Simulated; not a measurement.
```
CELL_PARAMETERS angstrom
-3.88760 0.00000 -3.88760
-4.47283 0.00000 4.47283
0.00000 4.18022 0.00000
ATOMIC_POSITIONS crystal
W 0.75000 0.75000 0.50000
W 0.25000 0.25000 0.50000
W 0.75000 0.25000 0.50000
W 0.25000 0.75000 0.50000
W 0.50000 0.00000 0.00000
W 0.00000 0.50000 0.00000
N 0.50000 0.00000 0.50000
N 0.00000 0.50000 0.50000
N 0.75000 0.75000 0.00000
N 0.25000 0.25000 0.00000
N 0.50000 0.50000 0.50000
N 0.00000 0.00000 0.50000
N 0.75000 0.25000 0.00000
N 0.25000 0.75000 0.00000
```

Space group Cmmm; changed on purpose from its base cell (engineering shear strain xz -0.1400, normal strain along z +0.0000); PAW files of the earlier set (soft_1).

All numbers below come from DFT PBEsol, scalar-relativistic, plane waves, PAW.

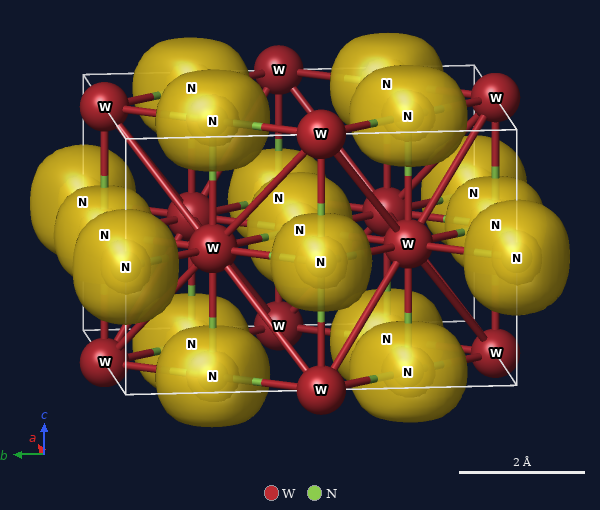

W$_{3}$N$_{4}$. Isosurface of the ELF at 0.65 (yellow), seen at an oblique angle. Core shells and regions of very low density are left out. Sticks mark near contacts.

Describe the localisation domains.

The surface consists of eight regions wrapped around N (the valence shell of each), counted in one cell of 14 atoms. Regions shared between cells count once. Along the contacts the grid gives the following. W–N (2.09 Å): the ELF peaks at about 0.80 in the valence shell of N, 0.6 Å from its nucleus, and is about 0.20 at the midpoint. W–W (2.75 Å): the ELF is about 0.35 at the midpoint.

Does the calculation make it a metal, or give it a gap?

It has no gap at the Fermi level in this calculation; for some compounds with open d or f shells that is a failure of the functional, or of the magnetic order tried, and not a property.

Time and hardware: the PBEsol single point behind this (7 atoms in its input) took 26 s (wall time) on 4 threads of Arm Neoverse N1, with a peak memory of 0.74 GiB. Launch command: `dft run input.yaml --threads 4 --pin off --max-ram 8192MiB --backend cpu --events-out ev --progress --plain --runs-dir out`. The host was shared with other jobs. The program was a development build.
